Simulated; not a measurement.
ZnS: several calculations on one system

Part 1: Vibrations

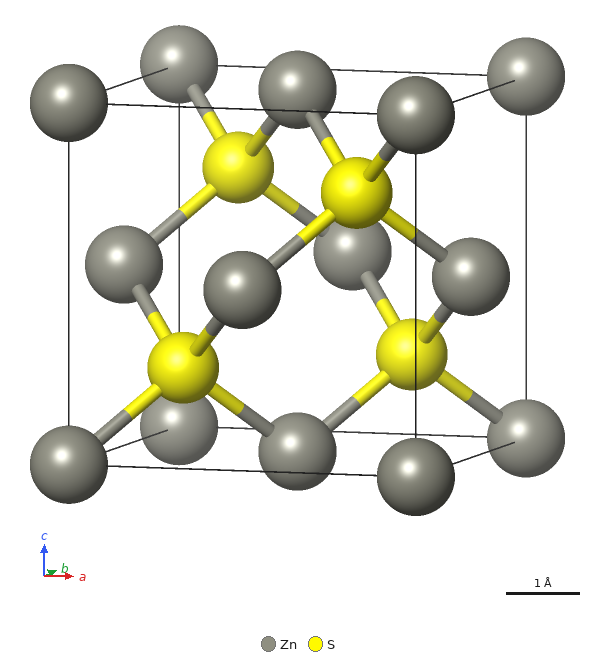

Phonons of crystalline ZnS relaxed at 22 GPa, space group F-43m (No. 216), at the zone centre. Style: ball-and-stick. Shown: the conventional cell (4 times the calculation's cell), slightly off an axis. Lengths and directions refer to the drawn axes.

Computed with an electronic-structure code, DFT LDA, scalar-relativistic, plane waves, PAW. (plane-wave cutoff 420 eV; k-point mesh 10 × 10 × 10; occupations fixed; target pressure 22 GPa; no spin polarisation)

Frequencies are those without the non-analytic (LO–TO) term.

List the optical modes.

Answer. The calculation's cell holds 2 atoms, so there are 3 optical modes, in 1 level. The optical modes span T₂. No level is unstable.

```tsv
level	symmetry	frequency (cm⁻¹)	activity
1	T₂	386	infrared- and Raman-active
```

The modes drawn as arrows (one member of each degenerate set):

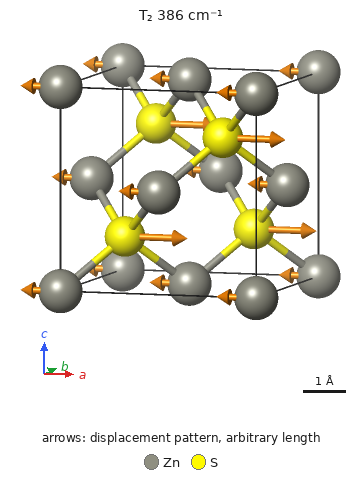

Part 2: Vibrations

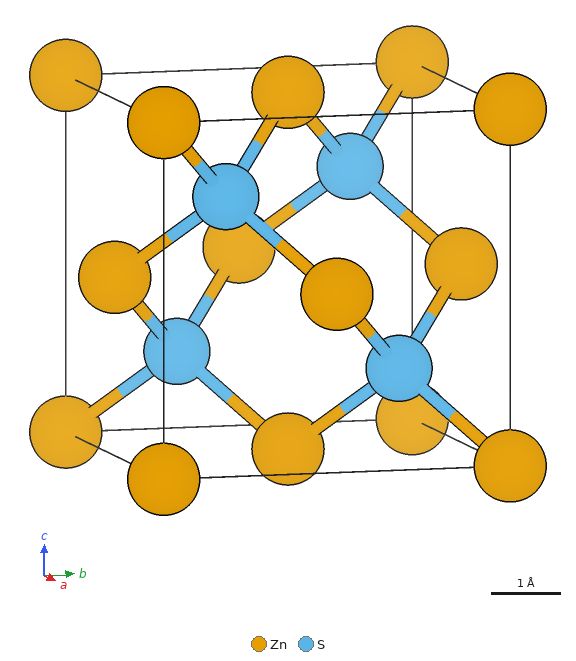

Normal modes of a crystal of ZnS at 0.98 times its rest volume, at the zone centre. A ball-and-stick model of the conventional cell (4 times the calculation's cell), seen slightly off an axis. Lengths and directions refer to the drawn axes.

These are results of DFT LDA, scalar-relativistic, plane waves, PAW, not measurements. (plane-wave cutoff 420 eV; k-point mesh 10 × 10 × 10; occupations fixed; no spin polarisation)

Frequencies are those without the non-analytic (LO–TO) term.

> List the optical modes.

The calculation's cell holds 2 atoms, so there are 3 optical modes, in 1 level. The optical modes span T₂. No level is unstable.

| level | symmetry | frequency (cm⁻¹) | activity |
| --- | --- | --- | --- |
| 1 | T₂ | 301 | infrared- and Raman-active |

The modes drawn as arrows (one member of each degenerate set):

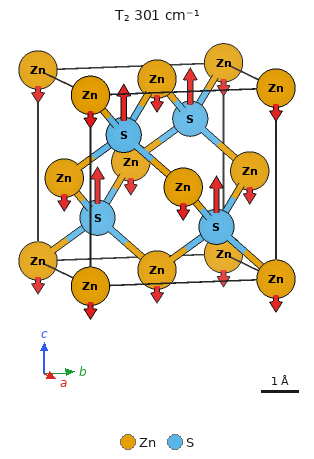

Part 3: One mode

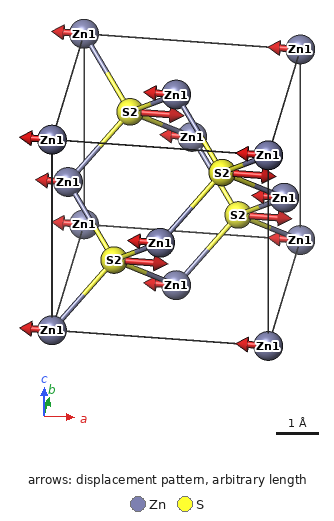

One vibrational mode of solid ZnS relaxed at 5 GPa at the zone centre. The red arrows are the displacements of the atoms (eigenvector over the root of the mass), of arbitrary overall length and sign. The picture is a ball-and-stick view of the conventional cell (4 times the calculation's cell), seen from a free direction. Lengths and directions refer to the drawn axes.

Computed with an electronic-structure code, DFT LDA, scalar-relativistic, plane waves, PAW.

Input file:
```yaml
crystal:
  lattice:
    - [0.0, 2.6033114152, 2.6033114152]
    - [2.6033114152, 0.0, 2.6033114152]
    - [2.6033114152, 2.6033114152, 0.0]
  atoms:
    - { symbol: Zn, position: [0.0, 0.0, 0.0] }
    - { symbol: S, position: [0.75, 0.75, 0.75] }
basis:
  ecutwfc: 420
kpoints:
  mp_grid: { grid: [10, 10, 10] }
hamiltonian:
  xc: lda
scf:
  occupations: { method: fixed }
output:
  eigenvalues: true
phonons:
  method: dfpt
  dielectric: true
  rigid_motions: translations
  eigenvectors: true
```

Run as
```bash
dft run input.yaml --threads 1 --pin off --max-ram 3072MiB --backend cpu --events-out ev --progress --plain --runs-dir out
```

Frequencies are those without the non-analytic (LO–TO) term.

Question: Describe the mode and give its frequency.

Answer: This is the T₂ mode (triply degenerate; one member of the set is drawn) at 9.5 THz, the only optical level, infrared- and Raman-active by symmetry. The S sublattice moves against the Zn sublattice, along a; the kinetic energy is shared as S 67 %, Zn 33 %. Its infrared intensity is 11 (D/Å)²/amu for the set. The value is the transverse one; the longitudinal partner lies at 369 cm⁻¹.

Part 4: One mode

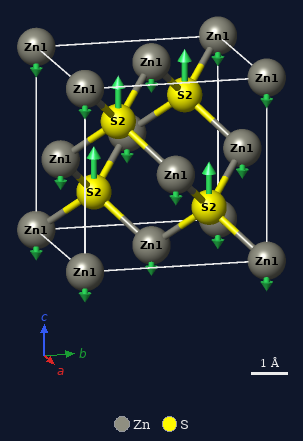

One vibrational mode of crystalline ZnS relaxed at 9 GPa at the zone centre. Displacements are drawn as green arrows; their common scale and sign are arbitrary. A ball-and-stick model of the conventional cell (4 times the calculation's cell), seen slightly off an axis. Lengths and directions refer to the drawn axes.

Level of theory: DFT PBE, scalar-relativistic, plane waves, PAW.

Input file:
```yaml
crystal:
  lattice:
    - [0.0, 2.6299621519, 2.6299621519]
    - [2.6299621519, 0.0, 2.6299621519]
    - [2.6299621519, 2.6299621519, 0.0]
  atoms:
    - { symbol: Zn, position: [0.0, 0.0, 0.0] }
    - { symbol: S, position: [0.75, 0.75, 0.75] }
basis:
  ecutwfc: 420
kpoints:
  mp_grid: { grid: [10, 10, 10] }
hamiltonian:
  xc: pbe
scf:
  occupations: { method: fixed }
output:
  eigenvalues: true
phonons:
  method: dfpt
  dielectric: true
  rigid_motions: translations
  eigenvectors: true
```

Command:
```bash
dft run input.yaml --threads 1 --pin off --max-ram 3072MiB --backend cpu --events-out ev --progress --plain --runs-dir out
```

Frequencies are those without the non-analytic (LO–TO) term.

### Give the symmetry, activity and frequency of this mode.

This is the T₂ mode (triply degenerate; one member of the set is drawn) at 310 cm⁻¹, the only optical level, infrared- and Raman-active by symmetry. The S sublattice moves against the Zn sublattice, along c; the kinetic energy is shared as S 67 %, Zn 33 %. Its infrared intensity is 11 (D/Å)²/amu for the set. The value is the transverse one; the longitudinal partner lies at 366 cm⁻¹.

Part 5: Softest mode

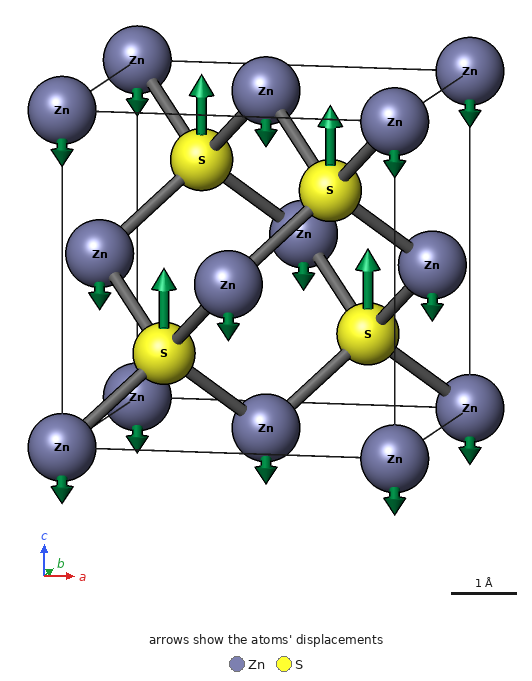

The lowest optical mode of crystalline ZnS, space group F-43m (No. 216), at the zone centre. Displacements are drawn as green arrows; their common scale and sign are arbitrary. The picture is a ball-and-stick view of the conventional cell (4 times the calculation's cell), seen slightly off an axis. Lengths and directions refer to the drawn axes.

Theory: DFT LDA, scalar-relativistic, plane waves, PAW. Set-up: plane-wave cutoff 420 eV; k-point mesh 10 × 10 × 10; occupations fixed; no spin polarisation.

Frequencies are those without the non-analytic (LO–TO) term.

> Is this crystal at a minimum with respect to the drawn distortion?

Yes: this softest mode has a real frequency, and so have all others here. That speaks for this wave vector alone: the rest of the zone wasn't checked in this run. This is the T₂ mode (triply degenerate; one member of the set is drawn) at 291 cm⁻¹, the only optical level, infrared- and Raman-active by symmetry. The S sublattice moves against the Zn sublattice, along c; the kinetic energy is shared as S 67 %, Zn 33 %. Its infrared intensity is 12 (D/Å)²/amu for the set. The value is the transverse one; the longitudinal partner lies at 348 cm⁻¹.

Part 6: Softest mode

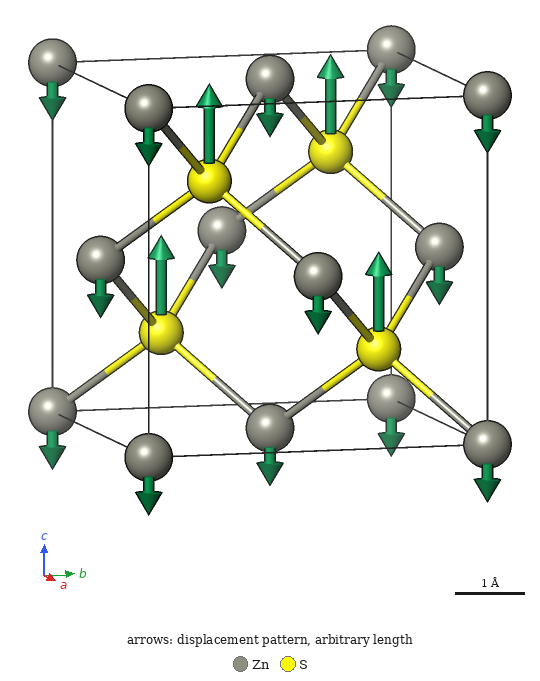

The lowest optical mode of solid ZnS relaxed at 11 GPa, space group F-43m (No. 216), at the zone centre. The green arrows are the displacements of the atoms (eigenvector over the root of the mass), of arbitrary overall length and sign. A ball-and-stick model of the conventional cell (4 times the calculation's cell), seen slightly off an axis. Lengths and directions refer to the drawn axes.

Theory: DFT LDA, scalar-relativistic, plane waves, PAW.

The input:
```yaml
crystal:
  lattice:
    - [0.0, 2.5603271729, 2.5603271729]
    - [2.5603271729, 0.0, 2.5603271729]
    - [2.5603271729, 2.5603271729, 0.0]
  atoms:
    - { symbol: Zn, position: [0.0, 0.0, 0.0] }
    - { symbol: S, position: [0.75, 0.75, 0.75] }
basis:
  ecutwfc: 420
kpoints:
  mp_grid: { grid: [10, 10, 10] }
hamiltonian:
  xc: lda
scf:
  occupations: { method: fixed }
output:
  eigenvalues: true
phonons:
  method: dfpt
  dielectric: true
  rigid_motions: translations
  eigenvectors: true
```

Run as
```bash
dft run input.yaml --threads 1 --pin off --max-ram 3072MiB --backend cpu --events-out ev --progress --plain --runs-dir out
```

Frequencies are those without the non-analytic (LO–TO) term.

Question: Is the structure stable against all modes at this point?

Answer: Yes: this softest mode has a real frequency, and so have all others here. That speaks for this wave vector alone: the rest of the zone wasn't checked in this run. This is the T₂ mode (triply degenerate; one member of the set is drawn) at 42.7 meV, the only optical level, infrared- and Raman-active by symmetry. The S sublattice moves against the Zn sublattice, along c; the kinetic energy is shared as S 67 %, Zn 33 %. Its infrared intensity is 9.9 (D/Å)²/amu for the set. The value is the transverse one; the longitudinal partner lies at 391 cm⁻¹.

Wall times: LDA phonon run (5 runs), 60 to 79 s each; PBE phonon run, 76 s. They ran on one thread of Arm Neoverse V1. This isn't a like-for-like benchmark. The hosts were shared, and the program was a development build.
